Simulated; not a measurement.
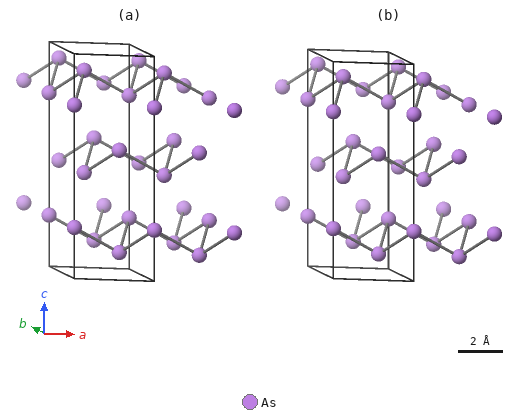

The structure of solid As (set up in R-3m) before (left) and after (right) a relaxation, at one scale.

The picture is a ball-and-stick view of the conventional cell (3 times the calculation's cell), repeated 2 × 2 × 1 with one cell outlined, seen slightly off an axis. Lengths and directions refer to the drawn axes.

Level of theory: DFT PBE+D3(BJ), scalar-relativistic, plane waves, PAW.

Input file:
```yaml
crystal:
  lattice:
    - [1.8797494575, 1.0852738553, 3.48577]
    - [-1.8797494575, 1.0852738553, 3.48577]
    - [0.0, -2.1705477106, 3.48577]
  atoms:
    - { symbol: As, position: [0.22754, 0.22754, 0.22754] }
    - { symbol: As, position: [0.77246, 0.77246, 0.77246] }
basis:
  ecutwfc: 420
kpoints:
  mp_grid: { grid: [12, 12, 12] }
hamiltonian:
  xc: pbe
  dispersion: d3bj
scf:
  occupations: { method: gaussian, width: 0.1 }
output:
  forces: true
  stress: true
  eigenvalues: true
  write_density: true
  write_potential: true
  elf: true
  volumetric_format: npy
relax:
  adjacent_minimum: "off"
  f_tol: 0.005
  max_steps: 80
  cell: { stress_tol: 0.05 }
```

Command:
```bash
dft run input.yaml --threads 4 --pin off --max-ram 10240MiB --backend cpu --events-out ev --progress --plain --runs-dir out
```

> What changed between the two?

The largest moves relative to the cell, 0.029 Å, are those of As1 and As2. As1 goes along +c. The drawn cell changes as follows: a = b 3.759 → 3.784 Å (+0.7 %), c 10.457 → 10.093 Å (−3.5 %); the volume changes by −2.2 %. Some distances before and after: As1–As2 2.516 → 2.535 Å. The space group stays R-3m (No. 166). Over 3 accepted moves (4 points after the start) the energy falls by 10.1 meV per cell of the calculation. Largest force component: 0.23 eV/Å at the start, 0.00058 eV/Å at the end. Pressure: 0.31 GPa at the start and 0.02 GPa at the end. The SCF was repeated once at an unchanged geometry on a basis and grid sized afresh for the cell, which shifted the energy by 0.1 meV per cell of the calculation at most.
